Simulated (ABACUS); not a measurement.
**Tune calculation of MgS (part 1 of 2)**

The run: tune calculation of MgS (P1, 2 atoms in the cell). Method and program: Kohn-Sham DFT of a periodic cell, PBEsol, SPMS ONCV 1.0 PBE, no spin polarisation (ABACUS 3.10.1).

The structure derives from an entry of the Crystallography Open Database. It belongs to a series of runs on one base structure; here: mixing_ndim: 20.

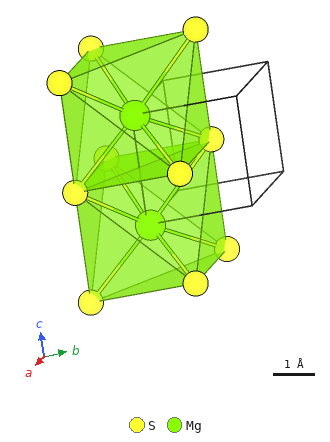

The structure (polyhedral view of the cell of the calculation, seen slightly off an axis; polyhedra are completed across the faces of the cell). An atom can appear more than once, as a periodic image.

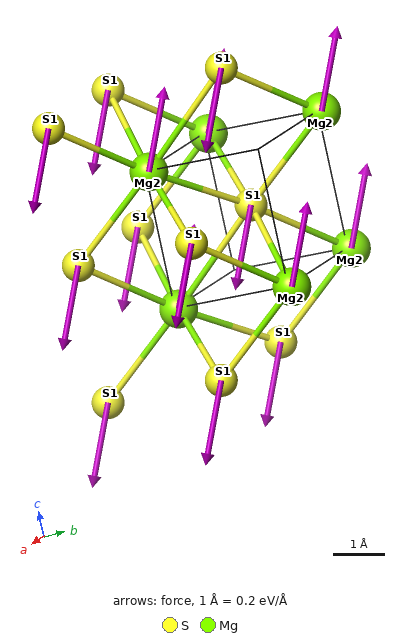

Forces on the atoms as pink arrows (ball-and-stick view of the cell of the calculation, seen slightly off an axis; bonded neighbours outside the cell are drawn too; atoms are numbered from 1 in the order of the input). The largest act on S1 (0.35 eV/Å); Mg2 (0.35 eV/Å). The geometry is not a stationary point of this energy.

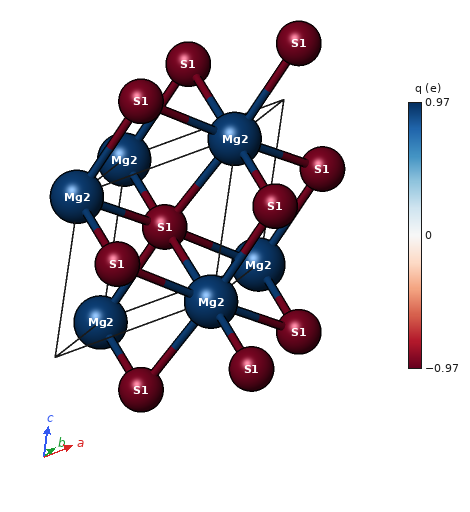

Mulliken charges, as the colour of each atom (ball-and-stick view of the cell of the calculation, seen slightly off an axis; bonded neighbours outside the cell are drawn too; atoms are numbered from 1 in the order of the input; Mulliken charges depend strongly on the basis). By element: S −0.92 and Mg +0.92 e.

The input that produced these results follows, with the program's output.

**Input**
```
INPUT_PARAMETERS
suffix              MgS
calculation         scf
basis_type          lcao
pseudo_dir          ./
orbital_dir         ./
symmetry            1
dft_functional      pbesol
ecutwfc             100
pseudo_rcut         7
nspin               1
nbands              12
ks_solver           scalapack_gvx
smearing_method     mp
smearing_sigma      0.00734986
scf_thr             1e-07
scf_nmax            60
mixing_type         broyden
mixing_beta         0.7
cal_force           1
cal_stress          1
out_mul             1
mixing_ndim         20
```

**File STRU**
```
ATOMIC_SPECIES
S 32.0600 16_S_6_1.8_1.9_pbe_n_v1.0.upf
Mg 24.3050 12_Mg_10_1.9_2.0_pbe_v1.0.upf

NUMERICAL_ORBITAL
S_confined-atom_7au_2s2p1d.orb
Mg_confined-atom_8au_3s2p1d.orb

LATTICE_CONSTANT
1.8897261246

LATTICE_VECTORS
0.0000000000 2.6016500000 2.6016500000
2.6016500000 0.0000000000 2.6016500000
2.6016500000 2.6016500000 0.0000000000

ATOMIC_POSITIONS
Direct

S
0.0
1
0.4587610000 0.5258960000 0.5181830000 1 1 1

Mg
0.0
1
-0.0169430000 0.0228170000 -0.0126300000 1 1 1
```

**File KPT**
```
K_POINTS
0
Gamma
7 7 7 0 0 0
```

Launch command:
```bash
OMP_NUM_THREADS=1 mpirun -np 4 abacus > log
```

**Output**
```
ABACUS v3.10.1

               Atomic-orbital Based Ab-initio Computation at UStc

 ------------------------------------------------------------------------------------

 READING GENERAL INFORMATION
                           global_out_dir = OUT.MgS/
                           global_in_card = INPUT
                               pseudo_dir = ./
                              orbital_dir = ./
                                    DSIZE = 4
                                    GSIZE = 1

 READING UNITCELL INFORMATION
                                    ntype = 2
                  lattice constant (Bohr) = 1.88973
              lattice constant (Angstrom) = 1

 READING ATOM TYPE 1
                               atom label = S
                      L=0, number of zeta = 2
                      L=1, number of zeta = 2
                      L=2, number of zeta = 1
             number of atom for this type = 1

 READING ATOM TYPE 2
                               atom label = Mg
                      L=0, number of zeta = 3
                      L=1, number of zeta = 2
                      L=2, number of zeta = 1
             number of atom for this type = 1

                        TOTAL ATOM NUMBER = 2
DIRECT COORDINATES
    atom                   x                   y                   z     mag                  vx                  vy                  vz
taud_S1            0.4587610000        0.5258960000        0.5181830000  0.0000        0.0000000000        0.0000000000        0.0000000000
taud_Mg1            0.9830570000        0.0228170000        0.9873700000  0.0000        0.0000000000        0.0000000000        0.0000000000

                          Volume (Bohr^3) = 237.669
                             Volume (A^3) = 35.2189

 Lattice vectors: (Cartesian coordinate: in unit of a_0)
                   +0            +2.60165            +2.60165
             +2.60165                  +0            +2.60165
             +2.60165            +2.60165                  +0
 Reciprocal vectors: (Cartesian coordinate: in unit of 2 pi/a_0)
            -0.192186           +0.192186           +0.192186
            +0.192186           -0.192186           +0.192186
            +0.192186           +0.192186           -0.192186
 The esolver type has been set to : ksdft_lcao

                PAO radial cut off (Bohr) = 7

 Read in pseudopotential file is 16_S_6_1.8_1.9_pbe_n_v1.0.upf
                     pseudopotential type = NC
          exchange-correlation functional = PBE
                 nonlocal core correction = 1
                        valence electrons = 6
                                     lmax = 2
                           number of zeta = 2
                     number of projectors = 6
                           L of projector = 0
                           L of projector = 0
                           L of projector = 1
                           L of projector = 1
                           L of projector = 2
                           L of projector = 2
 XC functional updated to : pbesol
          exchange-correlation functional = PBESOL
                PAO radial cut off (Bohr) = 7

 Read in pseudopotential file is 12_Mg_10_1.9_2.0_pbe_v1.0.upf
                     pseudopotential type = NC
          exchange-correlation functional = PBE
                 nonlocal core correction = 0
                        valence electrons = 10
                                     lmax = 1
                           number of zeta = 3
                     number of projectors = 4
                           L of projector = 0
                           L of projector = 0
                           L of projector = 1
                           L of projector = 1
 XC functional updated to : pbesol
          exchange-correlation functional = PBESOL
     initial pseudo atomic orbital number = 9

 SETUP THE ELECTRONS NUMBER
             electron number of element S = 6
       total electron number of element S = 6
            electron number of element Mg = 10
      total electron number of element Mg = 10
            AUTOSET number of electrons:  = 16
                           occupied bands = 8
                                   NLOCAL = 27
                                   NBANDS = 12
                                   NBANDS = 12
                                   NLOCAL = 27

%%%%%%%%%%%%%%%%%%%%%%%%%%%%%%%%%%%%%%%%%%%%%%%%%%%%%%%%%%%%%%%%%%%%%%%%%%%%%%%%%%%%%%%%%%%%%%%%%%%%%%%%%%
 Warning: the number of valence electrons in pseudopotential > 2 for Mg: [Ne] 3s2
 Pseudopotentials with additional electrons can yield (more) accurate outcomes, but may be less efficient.
 If you're confident that your chosen pseudopotential is appropriate, you can safely ignore this warning.
%%%%%%%%%%%%%%%%%%%%%%%%%%%%%%%%%%%%%%%%%%%%%%%%%%%%%%%%%%%%%%%%%%%%%%%%%%%%%%%%%%%%%%%%%%%%%%%%%%%%%%%%%%

 SETUP THE PLANE WAVE BASIS
 energy cutoff for charge/potential (unit:Ry) = 400
            fft grid for charge/potential = [ 45, 45, 45 ]
                        fft grid division = [ 3, 3, 3 ]
        big fft grid for charge/potential = [ 15, 15, 15 ]
                                     nbxx = 900
                                     nrxx = 24300

 SETUP PLANE WAVES FOR CHARGE/POTENTIAL
                    number of plane waves = 32143
                         number of sticks = 1345

 PARALLEL PW FOR CHARGE/POTENTIAL
     PROC   COLUMNS(POT)             PW
        1            337           8036
        2            337           8036
        3            336           8035
        4            335           8036
 --------------- sum -------------------
        4           1345          32143
                            number of |g| = 329
                                  max |g| = 36.1597
                                  min |g| = 0

----------- Double Check Mixing Parameters Begin ------------
mixing_type: broyden
mixing_beta: 0.7
mixing_gg0: 1
mixing_gg0_min: 0.1
mixing_ndim: 20
----------- Double Check Mixing Parameters End ------------

 LATTICE VECTORS: (CARTESIAN COORDINATE: IN UNIT OF A0)
                   +0            +2.60165            +2.60165
             +2.60165                  +0            +2.60165
             +2.60165            +2.60165                  +0
                       right hand lattice = 1
                                   NORM_A = 3.67929
                                   NORM_B = 3.67929
                                   NORM_C = 3.67929
                           ALPHA (DEGREE) = 60
                           BETA  (DEGREE) = 60
                           GAMMA (DEGREE) = 60

 The lattice vectors have been changed (STRU_SIMPLE.cif)

(for optimal symmetric configuration:)
                             BRAVAIS TYPE = 3
                     BRAVAIS LATTICE NAME = 03. Cubic F (face-centered)
                                    ibrav = 3
                                    IBRAV = 3
                                  BRAVAIS = FACE CENTERED CUBIC
                       LATTICE CONSTANT A = 5.2033
Original cell was already a primitive cell.
                        ROTATION MATRICES = 48
              PURE POINT GROUP OPERATIONS = 1
                   SPACE GROUP OPERATIONS = 1
                              POINT GROUP = C_1
               POINT GROUP IN SPACE GROUP = C_1

 SETUP K-POINTS
                                    nspin = 1
                   Input type of k points = Monkhorst-Pack(Gamma)
                                   nkstot = 343
                       right hand lattice = 1
(for reciprocal lattice: )
                             BRAVAIS TYPE = 2
                     BRAVAIS LATTICE NAME = 02. Cubic I (body-centered)
                                    ibrav = 2
                       right hand lattice = 1
(for k-lattice: )
                             BRAVAIS TYPE = 2
                     BRAVAIS LATTICE NAME = 02. Cubic I (body-centered)
                                    ibrav = 2
                       right hand lattice = 1
                        ROTATION MATRICES = 48
                               nkstot_ibz = 172
K-POINTS REDUCTION ACCORDING TO SYMMETRY
     IBZ    DIRECT_X    DIRECT_Y    DIRECT_Z  WEIGHT  ibz2bz
       1  0.00000000  0.00000000  0.00000000  0.0029       0
       2  0.14285714  0.00000000  0.00000000  0.0058       1
       3  0.28571429  0.00000000  0.00000000  0.0058       2
       4  0.42857143  0.00000000  0.00000000  0.0058       3
       5  0.00000000  0.14285714  0.00000000  0.0058       7
       6  0.14285714  0.14285714  0.00000000  0.0058       8
       7  0.28571429  0.14285714  0.00000000  0.0058       9
       8  0.42857143  0.14285714  0.00000000  0.0058      10
       9  0.42857143 -0.14285714  0.00000000  0.0058      11
      10  0.28571429 -0.14285714  0.00000000  0.0058      12
      11 -0.14285714  0.14285714  0.00000000  0.0058      13
      12  0.00000000  0.28571429  0.00000000  0.0058      14
      13  0.14285714  0.28571429  0.00000000  0.0058      15
      14  0.28571429  0.28571429  0.00000000  0.0058      16
      15  0.42857143  0.28571429  0.00000000  0.0058      17
      16  0.42857143 -0.28571429  0.00000000  0.0058      18
      17 -0.28571429  0.28571429  0.00000000  0.0058      19
      18 -0.14285714  0.28571429  0.00000000  0.0058      20
      19  0.00000000  0.42857143  0.00000000  0.0058      21
      20  0.14285714  0.42857143  0.00000000  0.0058      22
      21  0.28571429  0.42857143  0.00000000  0.0058      23
      22  0.42857143  0.42857143  0.00000000  0.0058      24
      23 -0.42857143  0.42857143  0.00000000  0.0058      25
      24 -0.28571429  0.42857143  0.00000000  0.0058      26
      25 -0.14285714  0.42857143  0.00000000  0.0058      27
      26  0.00000000  0.00000000  0.14285714  0.0058      49
      27  0.14285714  0.00000000  0.14285714  0.0058      50
      28  0.28571429  0.00000000  0.14285714  0.0058      51
      29  0.42857143  0.00000000  0.14285714  0.0058      52
      30  0.42857143  0.00000000 -0.14285714  0.0058      53
[... 142 further k points ...]

                               nkstot now = 172
[... K-POINTS DIRECT COORDINATES: 172 rows ...]

           k-point number in this process = 172
       minimum distributed K point number = 172
[... stars of the k points ...]

[... K-POINTS CARTESIAN COORDINATES: 172 rows ...]

[... K-POINTS DIRECT COORDINATES: 172 rows ...]

 SETUP PLANE WAVES FOR WAVE FUNCTIONS
     energy cutoff for wavefunc (unit:Ry) = 100
              fft grid for wave functions = [ 45, 45, 45 ]
                    number of plane waves = 5161
                         number of sticks = 397

 PARALLEL PW FOR WAVE FUNCTIONS
     PROC   COLUMNS(POT)             PW
        1             99           1290
        2             99           1290
        3             99           1290
        4            100           1291
 --------------- sum -------------------
        4            397           5161

 SET NONLOCAL PSEUDOPOTENTIAL PROJECTORS
 SET NONLOCAL PSEUDOPOTENTIAL PROJECTORS
 max number of nonlocal projetors among all species is 6

 -------------------------------------------
 SELF-CONSISTENT
 -------------------------------------------

 SETUP SEARCHING RADIUS FOR PROGRAM TO SEARCH ADJACENT ATOMS
                  longest orb rcut (Bohr) = 8
   longest nonlocal projector rcut (Bohr) = 2.02
                     search radius (Bohr) = 20
              searching radius is (Bohr)) = 20
         searching radius unit is (Bohr)) = 1.89
                         PeriodicBoundary = 1
                        Radius(unit:lat0) = 10.6
                                   glayer = [ 5, 5, 5 ]
                             glayer_minus = [ 4, 4, 4 ]
```
